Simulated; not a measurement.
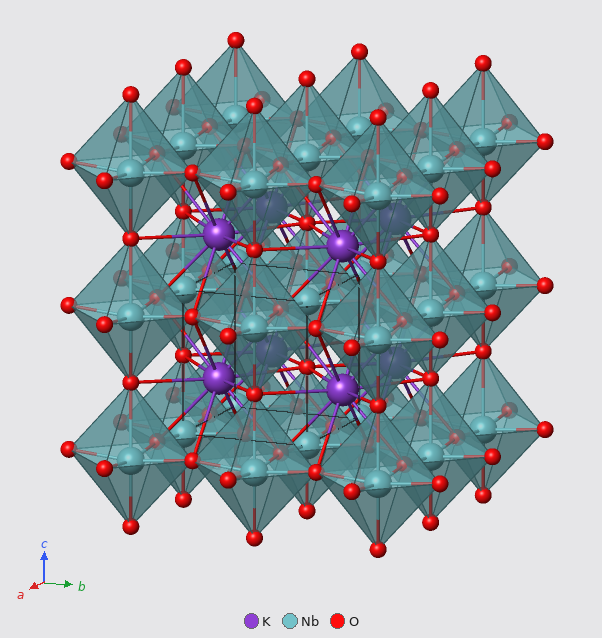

The image is a polyhedral drawing of a crystal, viewed slightly off an axis. A block of 2×2×2 cells is shown, with one conventional unit cell in solid outline. Some atoms of the next cells are drawn as well. Cell: a = 3.996 Å, b = 3.996 Å, c = 4.388 Å, α = 90.00°, β = 90.00°, γ = 90.00°.

Characterise what is shown.

The structure is one of KNbO$_{3}$. Space group P4mm (No. 99), lattice primitive tetragonal. Content of the cell: 1 K, 1 Nb, 3 O (Z = 1). The polyhedra are NbO6 octahedra; they share corners. Each K has twelve O in a distorted cuboctahedral arrangement at about 2.8 to 3.0 Å. Nb is linked to six O in a distorted octahedral arrangement at about 2.0 to 2.4 Å. The neighbours of O are four K and two Nb in a distorted octahedral arrangement (about 2.8 to 3.0 Å to K, 2.0 to 2.4 Å to Nb). The bonds build a three-dimensional framework.

The model was built from a structure as deposited in the Crystallography Open Database. The cell was then strained or its atoms displaced on purpose. It went into a calculation with the program.

At this level of theory the cell isn't at rest (stretched, at -12 GPa and force components up to 2.0 eV/Å), so its distances can differ from those at equilibrium, the more so the softer the solid.

Cost: the PBEsol single point behind this (5 atoms in its input) took 7.3 s on one thread (processor not recorded). The program was a development build.
